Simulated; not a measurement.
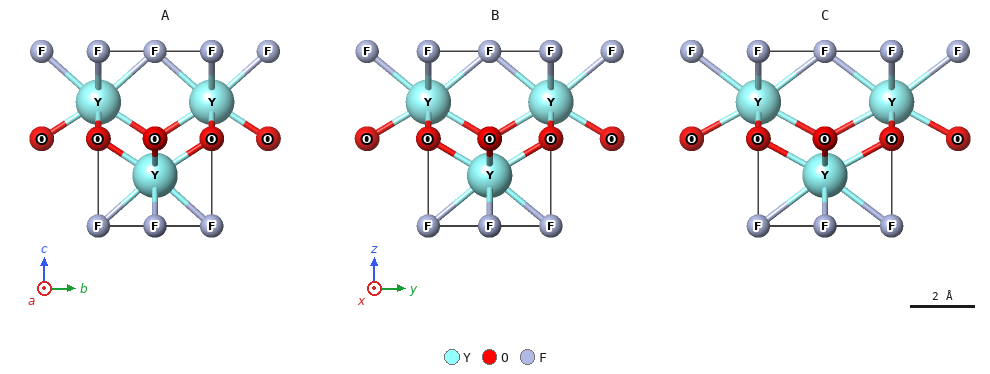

Frames of a one-coordinate scan of a crystal of YOF (P4/nmm). x, y and z are the Cartesian axes of the input. The picture is a ball-and-stick view of the cell of the calculation, repeated 2 × 1 × 1 with one cell outlined, seen along the a axis.

The calculation used DFT PBE, scalar-relativistic, plane waves, PAW. (plane-wave cutoff 420 eV; k-point mesh 6 × 6 × 4; occupations gaussian; smearing width 0.05 eV; no spin polarisation). Energies (free energies at the smearing named) are counted from the relaxed crystal.

What is being scanned?

Answer. The cell is strained along y alone, with the atoms kept at their fractional coordinates. In the frames the strain is −0.075 (A), 0.00 (B), 0.0875 (C). Their energies are 69.8 meV/atom, 0.0 meV/atom, 61.0 meV/atom.

Run times: 10 of the runs behind this (PBE single point; inputs of 6 atoms) needed 2.4 to 4.8 s of wall time each (median 3.1 s), on one thread of Intel Xeon 6975P-C (Granite Rapids). The hosts were shared, and the program was a development build.
